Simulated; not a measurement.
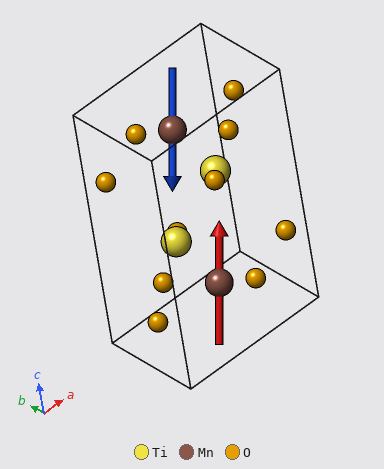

Structure drawing (spheres-only), viewed slightly off an axis. The frame is the cell (the run's own, in a reduced setting); atoms at its boundary are shown with their periodic copies. Arrows are the site magnetic moments above 0.25 μB (those induced on non-metal atoms are left out); longer means larger, and red and blue are up and down (without spin-orbit coupling the axis itself is arbitrary).

This is the lowest state found for TiMnO3. Results below were computed with an electronic-structure code, DFT, PAW plane waves, PBE+U; the settings were E_cut = 420 eV, k-points about 0.37 Å⁻¹ apart, Fermi-Dirac smearing of 0.1 eV, U_eff = 3.43 eV on Mn d, U_eff = 3.18 eV on Ti d, collinear spins.

Describe the spin arrangement.

Antiferromagnetic (within this cell). Site moments: 1 Mn +4.1 μB and 1 Mn −4.1 μB. The net spin moment of the whole cell is 0.0 μB.

The structure is a structure as deposited in the Crystallography Open Database, scaled to 96.2 % of the listed volume; no relaxation was done. The program was used for an electronic-structure calculation on it.

At this level of theory the cell isn't at rest (compressed, at 16 GPa), so its distances can differ from those at equilibrium, the more so the softer the solid, and its magnetic state may change on relaxation.

Timing: the run behind this (10 atoms in its input) took 73 s (wall time) on 2 threads (processor not recorded). The program was a development build.
